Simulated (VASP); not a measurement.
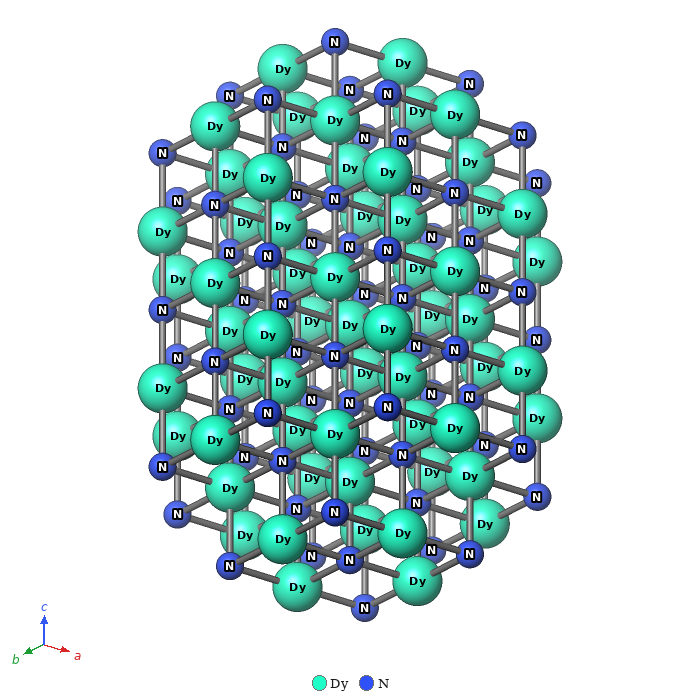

The compound is DyN (space group Fm-3m, No. 225), taken as the end point of a relaxation with VASP Kohn-Sham DFT of a periodic cell, PBE, VASP PAW PBE potentials, semicore in VASP 6.6.1.

Bonds are taken as Dy–N below 2.8 Å; no other contact counts. The graph is simplified in the usual way: terminal and isolated atoms are pruned, two-connected atoms become edges.

Question: What kind of net remains, and which atoms are its nodes?

Answer: A uninodal 6-connected, three-periodic net: Dy and N are 6-connected nodes.

Question: Does the net have a name?

Answer: It is the pcu net, known from NaCl, ReO3 and the B-X framework of perovskite.

Question: Is the net interpenetrated?

Answer: It is a single net, without interpenetration.

Question: Give the first eight terms of the coordination sequence (nodes one, two, three … edges away).

Answer: Dy and N: 6, 18, 38, 66, 102, 146, 198, 258.

Question: How many nodes does the smallest cycle have?

Answer: Four.

The PBE cell relaxation behind this (2 atoms in its input) took 90 s on one MPI rank of Intel Xeon Platinum 8488C (Sapphire Rapids). Launch command: `mpirun -np 1 vasp_std > vasp.out`. The host was shared with other jobs.
